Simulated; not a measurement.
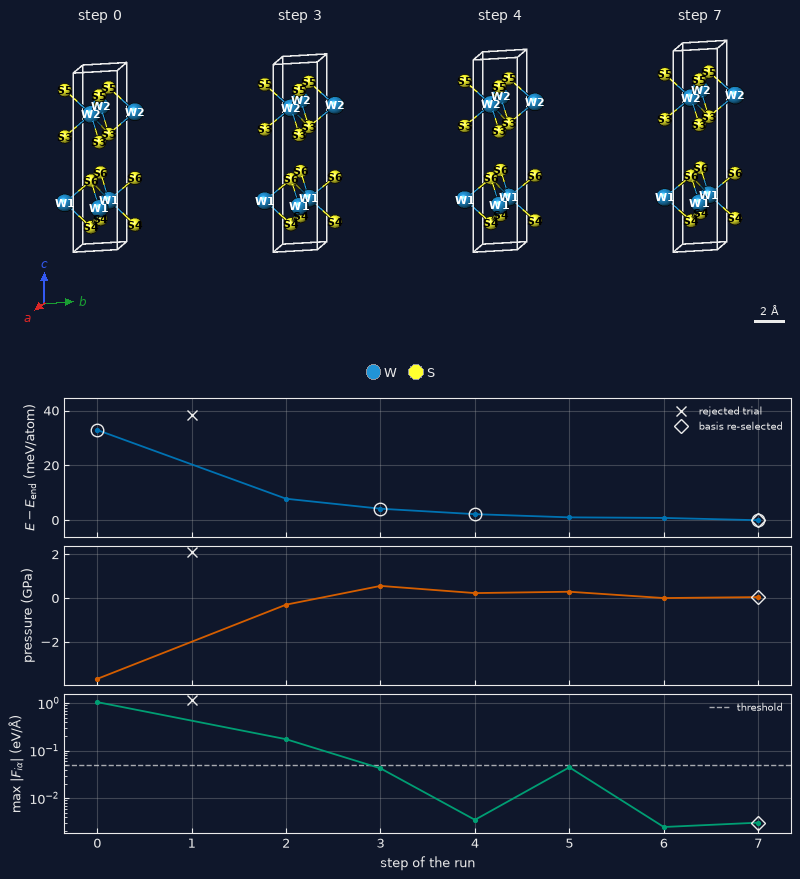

Frames of a relaxation of a crystal of WS₂ (set up in P6_3/mmc) (coarse preliminary run), marked on the history of the run. Style: ball-and-stick. Shown: the cell of the calculation, slightly off an axis.

Computed with an electronic-structure code, DFT PBE, scalar-relativistic, plane waves, PAW. Set-up: plane-wave cutoff 420 eV; k-point mesh 6 × 6 × 2; occupations gaussian; smearing width 0.1 eV; no spin polarisation; cell and atoms relaxed; force threshold 0.05 eV/Å; at most 80 steps.

Describe the path.

Answer. Over 5 accepted moves (7 points after the start) the energy falls by 32.9 meV per atom. Largest force component: 1.1 eV/Å at the start, 0.0031 eV/Å at the end. The pressure goes from −3.68 to 0.05 GPa. The line search rejected the trial step at point 1 of the run, counted from 0. At 1 point the geometry stayed and the basis and grid were re-selected for the new cell (energy shift of 0.8 meV per atom at most each time). The largest moves relative to the cell, 0.25 Å, are those of S3, S4, S5 and S6. S3 goes along +c. W stays in place. The drawn cell changes as follows: a = b 3.180 → 3.188 Å (+0.3 %), c 12.500 → 14.044 Å (+12.4 %); the volume changes by +12.9 %. Among the contacts that change: W1–S4 2.452 → 2.420 Å, W1–W1 3.180 → 3.188 Å. Bond angles that change, for instance: S3–W2–S5 83.0° → 81.0°. The space group stays P6_3/mmc (No. 194). Energy changes below include the shifts from bases selected anew. From step 0 to 3: S atoms move most (0.14 Å), volume +5.4 %, energy −28.7 meV per atom. From step 3 to 4: S atoms move most (0.04 Å), volume +2.4 %, energy −2.0 meV per atom. From step 4 to 7: S atoms move most (0.07 Å), volume +4.6 %, energy −2.2 meV per atom.

| step | E − E(0), meV/atom | largest force component, eV/Å | pressure, GPa | volume, Å³/atom | note |
| --- | --- | --- | --- | --- | --- |
| 0 | 0.00 | 1.0552 | -3.68 | 18.245 |  |
| 1 | 5.60 | 1.1510 | 2.10 | 19.916 | rejected |
| 2 | -25.09 | 0.1747 | -0.30 | 18.797 |  |
| 3 | -28.73 | 0.0425 | 0.56 | 19.233 |  |
| 4 | -30.72 | 0.0035 | 0.23 | 19.694 |  |
| 5 | -31.88 | 0.0447 | 0.29 | 20.301 |  |
| 6 | -32.09 | 0.0025 | 0.01 | 20.605 |  |
| 7 | -32.93 | 0.0031 | 0.05 | 20.605 | same geometry, new basis |

Limits of the set-up: without a dispersion correction the spacing of layers or molecules that only dispersion holds together is unreliable.

Time and hardware: a run of the PBE cell relaxation behind this (6 atoms in its input) took 53 s (wall time) on one thread of Intel Xeon at 2.5 GHz (Skylake/Cascade Lake), with a peak memory of 0.41 GiB. Command: `dft run input.yaml --threads 1 --pin off --max-ram 2560MiB --backend cpu --events-out ev --progress --plain --runs-dir out`. The host was shared, so the time is rough. The program was a development build.
